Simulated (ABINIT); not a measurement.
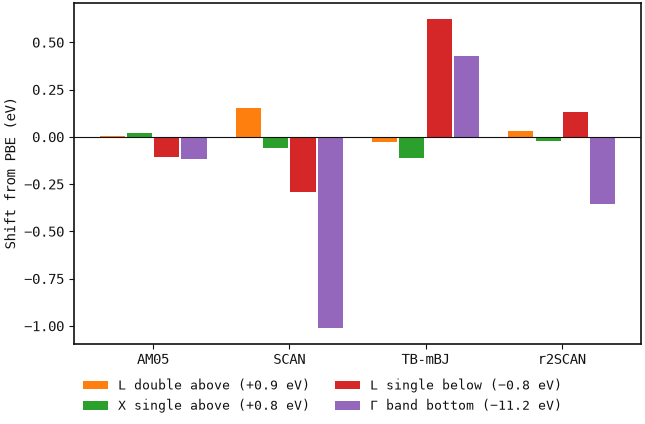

Levels near the Fermi level of fcc Ir, space group Fm-3m, 1 atom in the primitive cell (cubic a = 3.831 Å), a metal, by five methods on one cell, as shifts from PBE. Each level is counted from the Fermi level of its run and named by k point, degeneracy (spin aside) and side; the legend gives its PBE energy; the band bottom is the lowest valence level above the core-like shells. The cell is at 11 GPa in PBE.

Which method departs most from PBE, and how?

Answer. SCAN: it moves L double above by +0.15 eV, X single above by −0.06 eV, L single below by −0.29 eV and Γ band bottom by −1.01 eV.

How does the occupied bandwidth compare?

Answer. The Fermi level lies 11.37 eV (AM05), 11.25 eV (PBE), 12.26 eV (SCAN), 10.82 eV (TB-mBJ) and 11.61 eV (r2SCAN) above the band bottom.

| method | L double above (eV) | X single above (eV) | L single below (eV) | Γ band bottom (eV) |
| --- | --- | --- | --- | --- |
| AM05 | 0.89 | 0.87 | −0.95 | −11.37 |
| PBE | 0.89 | 0.85 | −0.84 | −11.25 |
| SCAN | 1.03 | 0.79 | −1.14 | −12.26 |
| TB-mBJ | 0.86 | 0.74 | −0.22 | −10.82 |
| r2SCAN | 0.92 | 0.83 | −0.71 | −11.61 |

Settings. AM05: JTH PAW PBE v2.0, 12×12×12 k mesh, 463 eV cutoff, Fermi-Dirac smearing of 0.05 eV (ABINIT 10.8.3 (patched build)). PBE: JTH PAW PBE v2.0, 12×12×12 k mesh, 463 eV cutoff, Fermi-Dirac smearing of 0.05 eV (ABINIT). SCAN: JTH PAW PBE v2.0, 12×12×12 k mesh, 544 eV cutoff, Fermi-Dirac smearing of 0.05 eV (ABINIT). TB-mBJ: JTH PAW LDA v2.0, 12×12×12 k mesh, 544 eV cutoff, Fermi-Dirac smearing of 0.05 eV (ABINIT 10.8.3 (patched build)). r2SCAN: JTH PAW PBE v2.0, 12×12×12 k mesh, 544 eV cutoff, Fermi-Dirac smearing of 0.05 eV (ABINIT 10.8.3 (patched build)). No run carries moments or holds spin-orbit coupling.

Spin-orbit coupling is left out, which matters for Ir. AM05, SCAN, TB-mBJ and r2SCAN: the PAW data sets were made with another functional. TB-mBJ: the constant c of TB-mBJ comes from the pseudo density here, which moves gaps by up to 0.3 eV between sets of potentials. The Fermi levels are those of this mesh and smearing.

Wall time of the runs: PBE band structure, 14 s; AM05 band structure, 16 s; SCAN band structure, 83 s; r2SCAN band structure, 2 min; TB-mBJ band structure, 2.9 min. They ran on one thread of Arm Neoverse V1 or Arm Neoverse V2. Launch command: `abinit run.abi > log 2>&1`. This isn't a like-for-like benchmark. The hosts were shared, so the times are rough.
